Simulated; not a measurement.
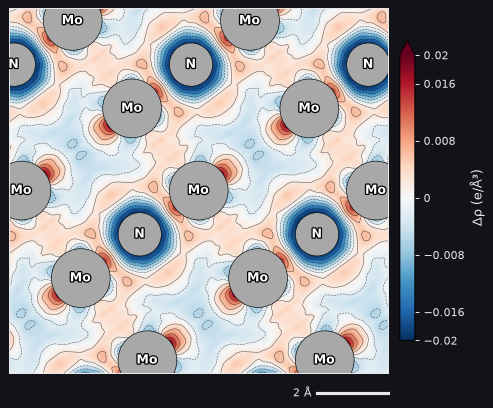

Mo₂N. Difference of the valence pseudo-densities of two functionals at the same geometry, on the (001) plane of the calculation cell: PBE less r2SCAN.

Space group I4₁/amd; computed without spin polarisation.

Both computed with an electronic-structure code (plane waves, PAW), on the same k-point mesh. Grey discs cover the atomic cores.

Question: What does the difference map show?

Answer: Against r2SCAN, PBE gives less density around N (−0.014 e/Å³ on average at 0.8 Å from the nucleus), less density in the space between the atoms (−0.003 e/Å³ on average) and a change of +0.006 e/Å³ at the midpoint of Mo–N.

Of two timed runs behind this (inputs of 6 atoms), the shorter took 33 s of wall time and the longer 79 s, on one thread of Arm Neoverse V2. The hosts were shared, and the program was a development build.
